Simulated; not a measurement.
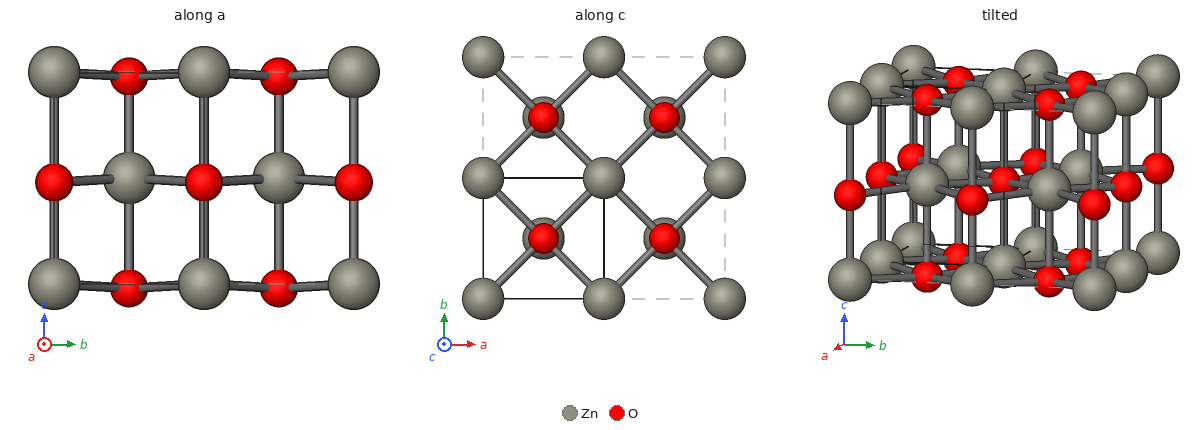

The figure gives a ball-and-stick picture of the atoms, viewed along the a axis, along the c axis and slightly off an axis. The structure is repeated 2×2×1 times; solid lines mark one conventional unit cell.

Characterise what is shown.

The stoichiometry is ZnO. Space group: I4mm (No. 107). Lattice: body-centred tetragonal. It has 4 atoms to the cell (2 Zn, 2 O). Each Zn has six O in a distorted octahedral arrangement. About every O there are six Zn in a distorted octahedral arrangement. The bonds build a three-dimensional framework.

Provenance: a structure listed in the Materials Project. The cell was then strained or its atoms displaced on purpose. It went into a calculation with the program.

At this level of theory the cell isn't at rest (stretched, at -8 GPa), so its distances can differ from those at equilibrium, the more so the softer the solid.

The PBEsol single point behind this (2 atoms in its input) took 15 s on one thread (processor not recorded). Command: `dft run input.yaml --threads 1 --pin off --max-ram 1331MiB --backend cpu --events-out ev --progress --plain --runs-dir out`. The program was a development build.
